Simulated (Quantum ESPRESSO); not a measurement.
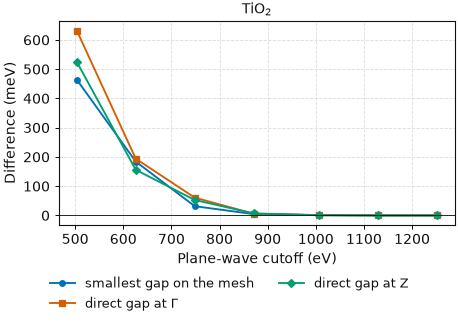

Gaps of TiO₂, space group R-3m (No. 166), 3 atoms in the primitive cell (a = 2.995 Å, c = 20.945 Å (hexagonal axes)) as the plane-wave cutoff is raised, all else fixed but the density cutoff, which follows it. The plot shows differences from the last run. In reduced coordinates of the cell that was run, Z is (0.5, 0.5, 0.5). Method: PBE, PseudoDojo 0.5 SR PBE stringent, no spin polarisation, no spin-orbit coupling, 8×8×8 k mesh, Fermi-Dirac smearing of 0.14 eV (Quantum ESPRESSO 7.5).

### Which plane-wave cutoff is enough for 10 meV?

The smallest gap on the mesh starts +464 meV from the last run and stays within 10 meV of it from 870.8 eV on. The direct gap at Γ starts +632 meV from the last run and stays within 10 meV of it from 870.8 eV on. The direct gap at Z starts +525 meV from the last run and stays within 10 meV of it from 870.8 eV on.

```
plane-wave cutoff  smallest gap on the mesh (eV)  direct gap at Γ (eV)  direct gap at Z (eV)
         503.4 eV                          3.193                 3.533                 3.426
         625.9 eV                          2.913                 3.095                 3.057
         748.3 eV                          2.761                 2.962                 2.954
         870.8 eV                          2.734                 2.907                 2.908
          1007 eV                          2.730                 2.902                 2.902
          1129 eV                          2.729                 2.901                 2.901
          1252 eV                          2.729                 2.901                 2.901
```

LDA, GGA and most meta-GGA functionals understate gaps. The usual form of TiO2 is rutile or anatase.

Time and hardware: 7 timed runs behind this (PBE single point; inputs of 3 atoms) needed 2.2 to 8.3 min of wall time each (median 4.1 min), on one thread of Arm Neoverse V2. Launch command: `OMP_NUM_THREADS=1 pw.x -in pw.in > pw.out`. The hosts were shared with other jobs.
